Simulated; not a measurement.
System: MoSe₂ (a slab or sheet, periodic in two directions).

The given structure:
```xyz
3
Lattice="3.2822 0.0000 0.0000 -1.6411 2.8425 0.0000 0.0000 0.0000 32.6832" Properties=species:S:1:pos:R:3 pbc="T T T"
Se    0.0000    1.8950   14.6662
Mo    0.0000    0.0000   16.3412
Se    0.0000    1.8950   18.0163
```

How it was computed, with an electronic-structure code: a free-standing sheet in an external electric field along +c, atoms held, the sheet is isolated along c, plane waves with PAW datasets, Γ-centred k mesh. Level: PBE with D3(BJ), no spin polarisation.

- wave cutoff: 420 eV
- k mesh: 12×12×1
- occupations: Gaussian
- smearing width: 0.02 eV
- cell kind: slab
- boundary: isolated

Describe the result: the energy change against field along the normal. The field along the normal takes the values −0.20, 0.00, 0.10, 0.20, 0.35 V/Å.

A parabola through the points at small field, E = −pF − αF²/2, gives a polarisability α of 0.29 e·Å²/V per cell and a dipole p of 0.000 e·Å, zero within the fit. Among the computed points the energy change is highest at 0.00 V/Å and falls on both sides, to −5.77 meV/cell at −0.20 V/Å and −17.69 meV/cell at 0.35 V/Å, as the field polarises the system.

```csv
field along the normal (V/Å),energy change (meV/cell)
-0.20,-5.77
0.00,0.00
0.10,-1.44
0.20,-5.77
0.35,-17.69
```

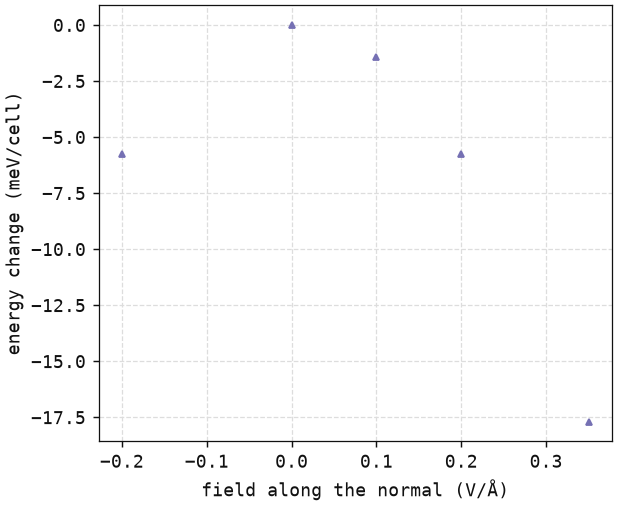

Caveats: xc potential rough in thin density.

Time and hardware: 4 timed runs behind this (PBE+D3(BJ) single point; inputs of 3 atoms) needed 2.4 to 2.6 s of wall time each, on 4 threads of AMD EPYC 9R45 (Zen 5). Launch command: `dft run input.yaml --threads 4 --pin off --max-ram 10240MiB --backend cpu --events-out ev --progress --plain --runs-dir out`. The hosts were shared, so the times are rough. The program was a development build.
